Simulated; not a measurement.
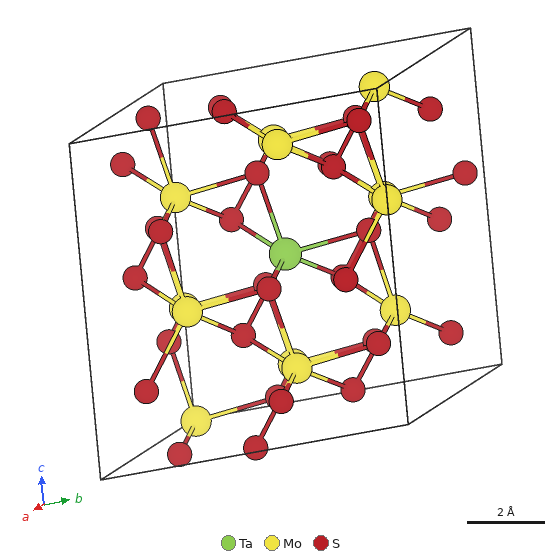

Structure drawing (ball-and-stick), viewed slightly off an axis. The edges of the supercell are marked. The host is MoS₂, in a cell of 39 sites, and the cell is neutral.

Describe the defect.

Answer. Tantalum on a molybdenum site (a substitutional impurity). It is bonded to six S in a trigonal prismatic arrangement at about 2.4 Å. Some metal-metal contacts may not be counted.

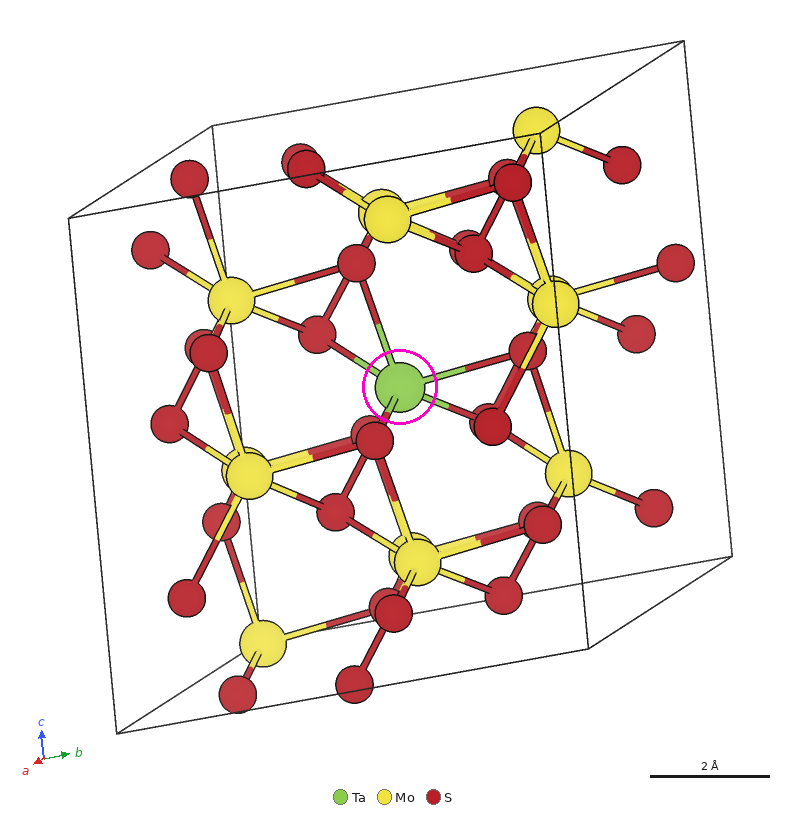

The same cell with a ring at the defect's site.

The atoms were relaxed in the host's cell with DFT PBE, scalar-relativistic, plane waves, PAW.

Run time: the PBE relaxation behind this (39 atoms in its input) took 44 min of wall time on 4 threads of Arm Neoverse N1, with a peak memory of 3.8 GiB. The machine was shared, so the time is rough. The program was a development build.
